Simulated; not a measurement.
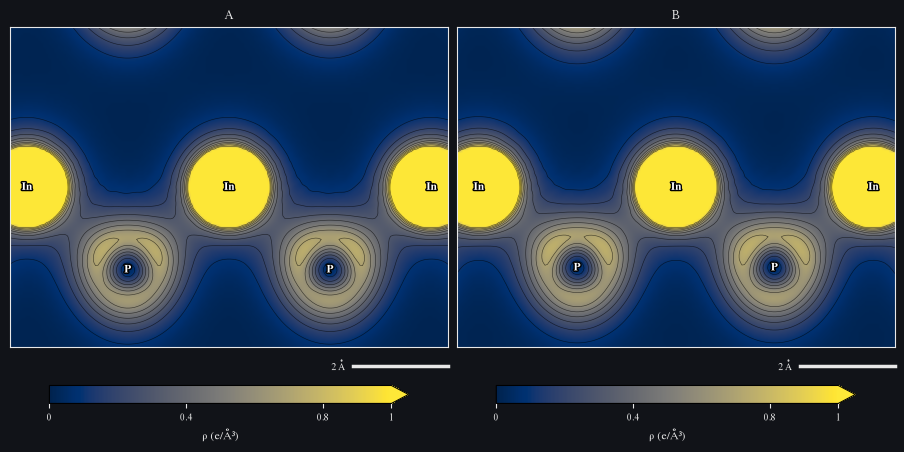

InP. The valence pseudo-density of two cells that differ in size, on the (011̄) plane of each (indices in the axes of the calculation cell), at one length scale and on one colour scale; one has 25.2 and the other 27.1 Å³ an atom.

Level of theory: DFT PBE, scalar-relativistic, plane waves, PAW.

Core electrons are frozen (PAW), and the valence fields are smoothed inside the atomic spheres.

The larger cell:

```
In P
1.0
     0.00000    3.00492    3.00492
     3.00492    0.00000    3.00492
     3.00492    3.00492    0.00000
In P
1 1
Direct
  0.99178 0.00822 0.00822
  0.78047 0.71953 0.71953
```

The smaller cell: a = 4.144 Å, b = 4.144 Å, c = 4.144 Å, α = 60.00°, β = 60.00°, γ = 60.00°.

Q: Which panel shows the smaller cell, and what does the compression change?

A: Panel B is the smaller cell, by 7 % in volume. From the larger cell to the smaller, one In–P contact goes from 2.74 to 2.68 Å, and the density at its midpoint from 0.33 to 0.37 e/Å³; the pressure goes from −0.3 to 4.6 GPa.

PAW datasets: the set soft_1.

Of two timed runs behind this (PBE single point; inputs of 2 atoms), the shorter needed 4.4 s of wall time and the longer 4.7 s, on one thread of AMD EPYC 9R45 (Zen 5). The hosts were shared, so the times are rough. The program was a development build.
